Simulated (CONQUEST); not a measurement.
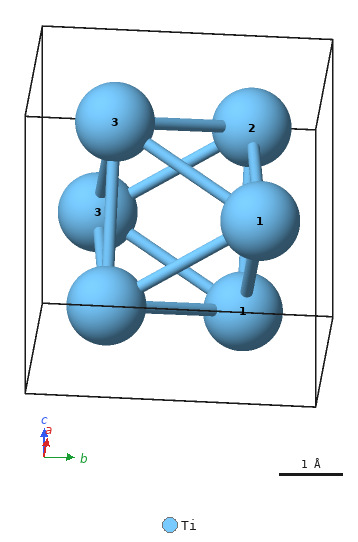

Fig. 1: The input geometry (ball-and-stick view of the cell of the calculation, seen at an oblique angle; atoms are numbered from 1 in the order of the input).

## Single-point calculation at one volume of an equation of state, with input and output: Ti

System: Ti (P6₃/mmc, 4 atoms in the cell).
Method: Kohn-Sham DFT of a periodic cell, PBE, PseudoDojo NC PBE, no spin polarisation (CONQUEST 1.3).

The structure derives from an entry of the Crystallography Open Database. It belongs to a series of runs on one base structure; here: volume scaled by 0.98.

Input:
```
IO.Title Ti
IO.Coordinates coords.dat
IO.FractionalAtomicCoords T
IO.Iprint 2
IO.Iprint_init 1
General.NumberOfSpecies 1
General.PseudopotentialType hamann
AtomMove.TypeOfRun static
AtomMove.FullStress T
Grid.PointsAlongX 32
Grid.PointsAlongY 60
Grid.PointsAlongZ 60
DM.SolutionMethod diagon
Diag.MPMesh T
Diag.GammaCentred T
Diag.MPMeshX 9
Diag.MPMeshY 6
Diag.MPMeshZ 5
Diag.kT 0.00183747
minE.SCTolerance 1e-6
SC.MaxIters 100
IO.AtomChargeOutput T
%block ChemicalSpeciesLabel
1 47.880 Ti
%endblock
```

Hardware: 1 thread of Intel Xeon (Granite Rapids), 16 GiB of memory available, shared host.

Launched with:
```bash
OMP_NUM_THREADS=1 Conquest
```

Output:
```
Simulation cell dimensions:     5.5373 a0 x     8.7846 a0 x     9.5908 a0

      Atomic coordinates (a0)
         Atom         X         Y         Z  Species
            1    0.0000    6.5884    3.1969        1
            2    2.7686    6.5884    7.9924        1
            3    0.0000    2.1961    6.3939        1
            4    2.7686    2.1961    1.5985        1

         Monkhorst-Pack mesh:   9 x   6 x   5 gamma-centred
        This calculation includes non-local pseudopotentials,
         with a maximum core radius of      8.22691935

    Job title: Ti
    Job to be run: static calculation

    Ground state search:
      Support functions represented with PAO basis
      1:1 PAO to SF mapping
      Non-spin-polarised electrons
      Solving for the K matrix using diagonalisation
      Using Fermi-Dirac smearing

    Integration grid size:     32 x   60 x   60

    Integration grid spacing:  0.173 a0 x 0.146 a0 x 0.160 a0

    Number of species:  1
    --------------------------------------------------------
    |   #  mass (au)  Charge (e)  SF Rad (a0)  NSF  Label  |
    --------------------------------------------------------
    |   1     47.880      12.000        8.479   19  Ti     |
    --------------------------------------------------------
          SCF tolerance:                 0.00000100
          SCF iterations:               100

    The functional used will be GGA PBE96

           radial cut-off to be used is taken to be max PAO cut-off radius for this species:    8.226919

           greatest ang. mom. for making density from PAOs:  2
    Minimum blocs/proc is     1800. Maximum blocs/proc is     1800
    set_atom_dens: In set_atomic_density, electrons :      48.000000000000
 matrix_size & matrix_size_padH =           76          76

    Screened ion int: energy:    -182.932865568347 Ha

    new_SC_potl: Starting.  Tolerance:  0.10000E-05

    PulayMixSC: Starting Pulay mixing, A_up =  0.500 A_dn =  0.500
    PulayMixSC: Spin non-polarised calculation.
          Harris-Foulkes Energy            :      -237.422035684081550 Ha
          GroundState Energy (E-(1/2)TS)   :      -237.422533756602206 Ha
          Free Energy (E-TS)               :      -237.423031829122863 Ha
          DFT Total Energy                 :      -237.364945684834311 Ha
          Total number of electrons        :        48.000000000001236
    PulayMixSC: Pulay iteration     1 residual:              0.26710E-02
          Harris-Foulkes Energy            :      -237.396199740382770 Ha
          GroundState Energy (E-(1/2)TS)   :      -237.396760233139844 Ha
          Free Energy (E-TS)               :      -237.397320725896890 Ha
          DFT Total Energy                 :      -237.395449736660879 Ha
          Total number of electrons        :        48.000044805291914
    PulayMixSC: Pulay iteration     2 residual:              0.66086E-03
          Harris-Foulkes Energy            :      -237.395846444255653 Ha
          GroundState Energy (E-(1/2)TS)   :      -237.396402159584426 Ha
          Free Energy (E-TS)               :      -237.396957874913198 Ha
          DFT Total Energy                 :      -237.395816692913741 Ha
          Total number of electrons        :        48.000066249130043
    PulayMixSC: Pulay iteration     3 residual:              0.30991E-03
          Harris-Foulkes Energy            :      -237.395817165006434 Ha
          GroundState Energy (E-(1/2)TS)   :      -237.396377144124273 Ha
          Free Energy (E-TS)               :      -237.396937123242139 Ha
          DFT Total Energy                 :      -237.395815607223028 Ha
          Total number of electrons        :        48.000090813220233
    PulayMixSC: Pulay iteration     4 residual:              0.23825E-04
          Harris-Foulkes Energy            :      -237.395819069304252 Ha
          GroundState Energy (E-(1/2)TS)   :      -237.396377472695661 Ha
          Free Energy (E-TS)               :      -237.396935876087070 Ha
          DFT Total Energy                 :      -237.395818845990306 Ha
          Total number of electrons        :        48.000089850229777
    PulayMixSC: Pulay iteration     5 residual:              0.54483E-05
          Harris-Foulkes Energy            :      -237.395818956908158 Ha
          GroundState Energy (E-(1/2)TS)   :      -237.396377729816152 Ha
          Free Energy (E-TS)               :      -237.396936502724174 Ha
          DFT Total Energy                 :      -237.395818908316414 Ha
          Total number of electrons        :        48.000088880513161
    PulayMixSC: Pulay iteration     6 residual:              0.23623E-05
          Harris-Foulkes Energy            :      -237.395819423247104 Ha
          GroundState Energy (E-(1/2)TS)   :      -237.396378079934664 Ha
          Free Energy (E-TS)               :      -237.396936736622223 Ha
          DFT Total Energy                 :      -237.395819423259042 Ha
          Total number of electrons        :        48.000089933062497
    PulayMixSC: Pulay iteration     7 residual:              0.10456E-06
    PulayMixSC: Reached SCF tolerance of  0.10456E-06 after      7 iterations
      | Number of electrons      =        48.000090
      |* band energy as 2Tr[K.H] =       -60.204663234381442 Ha
      |  screened ion-ion energy =      -182.932865568347381 Ha
      |  Ha correction           =         1.670062767649791 Ha
      |  XC correction           =         4.071646451859271 Ha
      | GS Energy as E-(1/2)TS   =      -237.396378079934664 Ha
      | Free Energy as E-TS      =      -237.396936736622223 Ha
      |* Harris-Foulkes energy   =      -237.395819423247104 Ha
      |* DFT total energy        =      -237.395819423259042 Ha
      |  estimated accuracy      =         0.000000000011937 Ha

    force: Forces on atoms (Ha/a0)
    force:  Atom   X              Y              Z
    force:     1   0.0000000000   0.0000000000  -0.0000503204
    force:     2   0.0000000000   0.0000000000  -0.0000503185
    force:     3   0.0000000000  -0.0000000000   0.0000503196
    force:     4   0.0000000000  -0.0000000000   0.0000503193

    force: Maximum force :        0.00005032(Ha/a0) on atom         1 in z direction
    force: Force Residual:        0.00005032 Ha/a0
    force: Total stress:         -1.97990518     0.00000000     0.00000000 GPa
                             0.00000000    -2.32169547     0.00000000
                             0.00000000     0.00000000    -2.26905172
    force: Average pressure:      2.19021746 GPa

    force: Finished force
    get_E_and_F: Change in energy during last step of electronic optimisation: -0.46634E-06

    BIBLIOGRAPHY: Please consider citing the following references in the conquest.bib file

    CONQUEST:         Bowler2002pt, Miyazaki2004, Nakata2020
    Basis:            Bowler2019
    DM:               Bowler:2006xr
    Pseudopotentials: Hamann2013, Bowler2019
    XC functional:    Perdew1996
```

File coords.dat:
```
    5.5372768995     0.0000000000     0.0000000000
    0.0000000000     8.7845613186     0.0000000000
    0.0000000000     0.0000000000     9.5908449250
4
  0.0000000000   0.7500000000   0.3333333330 1 T T T
  0.5000000000   0.7500000000   0.8333333330 1 T T T
  0.0000000000   0.2500000000   0.6666666670 1 T T T
  0.5000000000   0.2500000000   0.1666666670 1 T T T
```

Summary:

```json
{"quantity": "outcome", "value": "converged"}
{"quantity": "space group (tolerance 0.01 Å)", "value": "P6₃/mmc (194)"}
{"quantity": "electrons treated", "value": "48"}
{"quantity": "free energy", "value": "−6459.8997 eV"}
{"quantity": "Fermi energy", "value": "−7.652 eV"}
{"quantity": "gap on the k-point mesh", "value": "none (metallic)"}
{"quantity": "pressure", "value": "2.19 GPa"}
{"quantity": "largest force (length of the vector)", "value": "0.003 eV/Å"}
{"quantity": "wall time", "value": "1.9 min"}
{"quantity": "peak memory", "value": "1.8 GiB"}
```
